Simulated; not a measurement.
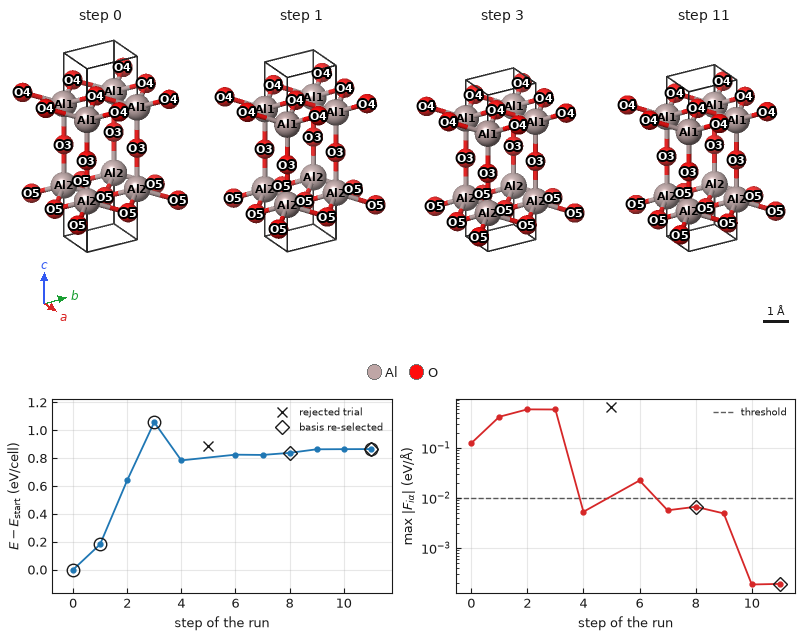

Frames of a relaxation of solid Al₂O₃ (set up in P-3m1), marked on the history of the run. The picture is a ball-and-stick view of the cell of the calculation, seen slightly off an axis.

The run lets cell and atoms move.

The calculation used Kohn-Sham DFT of a periodic cell, PBE, built-in PAW.

The input:
```yaml
crystal:
  lattice:
    - [3.017482544, 0.0, 0.0]
    - [-1.508741272, 2.6132165386, 0.0]
    - [0.0, 0.0, 7.5746360022]
  atoms:
    - { symbol: Al, position: [0.0, 0.0, 0.722049] }
    - { symbol: Al, position: [0.0, 0.0, 0.277951] }
    - { symbol: O, position: [0.0, 0.0, 0.5] }
    - { symbol: O, position: [0.6666666667, 0.3333333333, 0.800546] }
    - { symbol: O, position: [0.3333333333, 0.6666666667, 0.199454] }
hamiltonian:
  xc: pbe
  pseudopotentials: { kind: paw }
kpoints:
  mp_grid: { grid: [7, 7, 3] }
scf:
  occupations: { method: fermi_dirac, width: 0.05 }
output:
  forces: true
  stress: true
  eigenvalues: true
  write_density: true
  write_potential: true
  elf: true
  volumetric_format: npy
relax:
  f_tol: 0.01
  max_steps: 40
  cell: { stress_tol: 0.05, p_target: 30.0 }
```

Launched with:
```bash
dft run input.yaml --threads 2 --pin off --max-ram 5632MiB --backend cpu --events-out ev --progress --plain --runs-dir out
```

What happens along the run?

The energy rises by 0.866 eV per cell of the calculation in 8 accepted moves (11 points after the start). With the target pressure of 30 GPa, the enthalpy E + pV changes by −1.503 eV per cell of the calculation. Largest force component: 0.12 eV/Å at the start, 0.00019 eV/Å at the end. The pressure goes from −0.53 to 29.98 GPa. The line search rejected the trial step at point 5 of the run, counted from 0. At 2 points the geometry stayed and the basis and grid were re-selected for the new cell (energy shift of 14.9 meV per cell of the calculation at most each time). The largest moves relative to the cell, 0.26 Å, are those of O4 and O5. O4 goes along +c. By element the largest moves are O 0.26 Å, Al 0.17 Å. The volume changes by −21.2 %, with a = b 3.017 → 2.871 Å (−4.9 %), c 7.575 → 6.596 Å (−12.9 %). Some distances before and after: Al1–O4 1.841 → 1.764 Å, Al1–O3 1.682 → 1.638 Å. The space group stays P-3m1 (No. 164). Energy changes below include the shifts from bases selected anew. From step 0 to 1: O atoms move most (0.12 Å), volume −10.6 %, energy +0.182 eV per cell of the calculation. From step 1 to 3: O atoms move most (0.20 Å), volume −13.4 %, energy +0.876 eV per cell of the calculation. From step 3 to 11: O atoms move most (0.06 Å), volume +1.9 %, energy −0.193 eV per cell of the calculation.

Limits of the set-up: without a dispersion correction the spacing of layers or molecules that only dispersion holds together is unreliable.

The PBE cell relaxation behind this (5 atoms in its input) needed 9.5 s (wall time) on 2 threads of Arm Neoverse V2, with a peak memory of 0.32 GiB. The host was shared, and the program was a development build.
